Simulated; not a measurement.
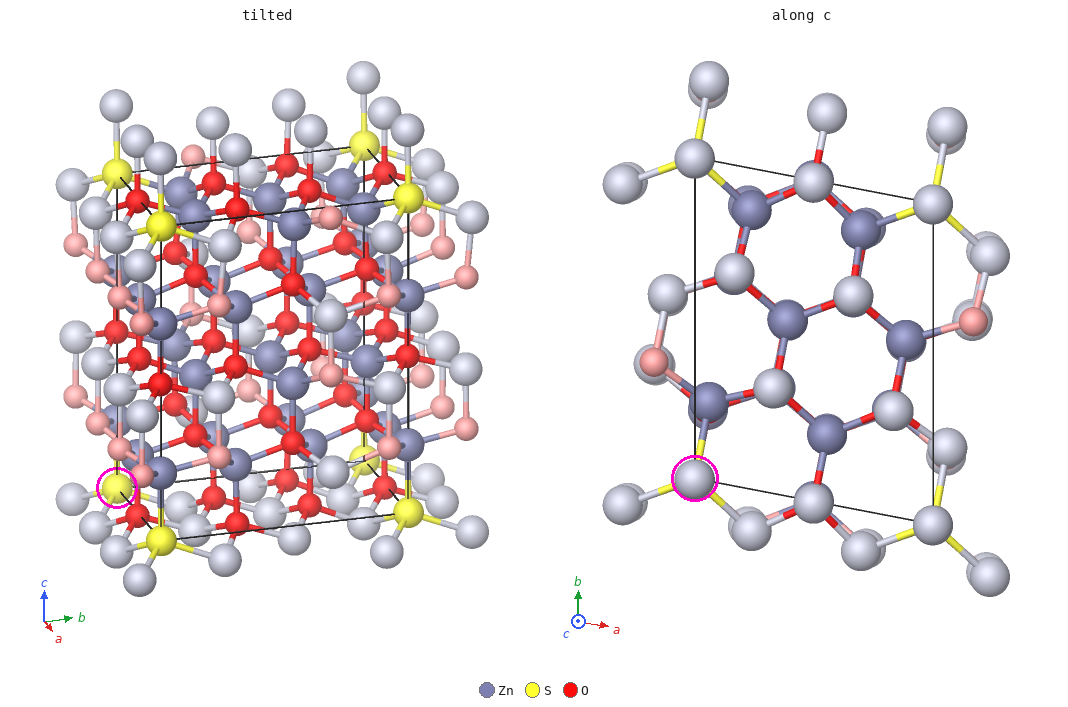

View slightly off an axis and along the c axis, drawn as a ball-and-stick model. The parallelepiped is the cell (the run's own, in a reduced setting). Periodic images bonded to atoms of the box are shown as well, in fainter colours.

Unit-cell dimensions: a = 6.50 Å, b = 8.60 Å, c = 10.41 Å, α = 90.00°, β = 90.00°, γ = 100.89°.

The composition is Zn24SO23.

What does the coordination shell of O look like?

Answer. Four Zn in a distorted tetrahedral arrangement at about 1.9 to 2.0 Å.

Identify the circled atom and its coordination.

Answer. It is the only sulfur atom in the cell, bonded to four Zn in a tetrahedral arrangement at about 2.2 Å.

What is the topology of the bonding, in broad terms?

Answer. The bonds build a three-dimensional framework.

Starting structure: a measured structure from the Crystallography Open Database, repeated into a supercell with a point defect put in. The atoms were relaxed in a fixed cell with DFT, PBE, plane-wave PAW, scalar-relativistic.

At this level of theory the cell isn't at rest (compressed, at 8 GPa), so its distances can differ from those at equilibrium, the more so the softer the solid.

Cost: a run of the calculation behind this (48 atoms in its input) needed 5.7 min of wall time on 4 threads of Arm Neoverse N1, with a peak memory of 3.8 GiB. Launch command: `dft run input.yaml --threads 4 --pin off --max-ram 8192MiB --backend cpu --events-out ev --progress --plain --runs-dir out`. The host was shared, and the program was a development build.
